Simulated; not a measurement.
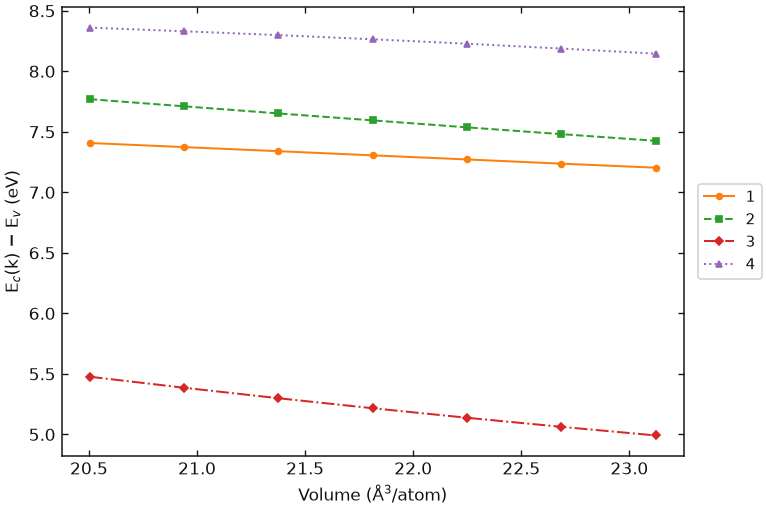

Lowest conduction level at each named k point, counted from the valence-band top at Γ. The curves are numbered.

System: rocksalt NaCl, space group Fm-3m, 2 atoms in the primitive cell. The cell is scaled uniformly. Method: PBE, built-in PAW, no spin polarisation, no spin-orbit coupling, 8×8×8 k mesh, 420 eV cutoff.

**Which curve belongs to which k point: K, L, X and Γ?**

1 is L; 2 is X; 3 is Γ; 4 is K. Γ falls by 0.49 eV, L falls by 0.21 eV, X falls by 0.34 eV and K falls by 0.21 eV.

**Which of these conduction levels is lowest, and does that change?**

The lowest is the one at Γ, over the whole range, so among these points the gap stays direct.

LDA, GGA and most meta-GGA functionals understate gaps. The cell is a database's computed one.

Time and hardware: 7 timed runs behind this (PBE single point; inputs of 2 atoms) took 0.88 to 2.1 s of wall time each (median 1.7 s), on 1 to 2 threads of Arm Neoverse V1 or Intel Xeon at 2.3 GHz. The hosts were shared, and the program was a development build.
